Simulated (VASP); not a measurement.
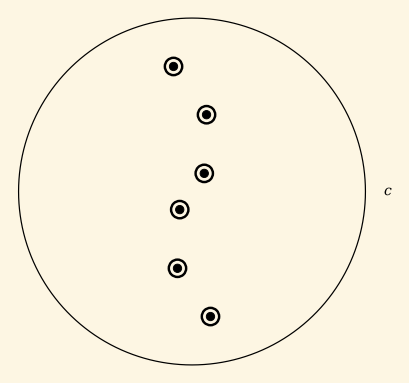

Stereographic projection: filled dots lie in the upper hemisphere, open rings in the lower. The a axis points at the viewer. The poles are all faces of one general form. Computed from the symmetry operations of a computed or model structure of composition HfS2.

Identify the point group and its elements.

Answer. -3m (D3d), order 12, trigonal system: one threefold axis, three twofold axes, three mirror planes, an inversion centre.

Can such a crystal be piezoelectric, pyroelectric or chiral?

Answer. It is centrosymmetric, so neither piezoelectric nor pyroelectric; it is not chiral.

The PBE cell relaxation behind this (3 atoms in its input) took 4.4 min on one MPI rank of Intel Xeon Platinum 8488C (Sapphire Rapids). The host was shared with other jobs, which can slow a run.
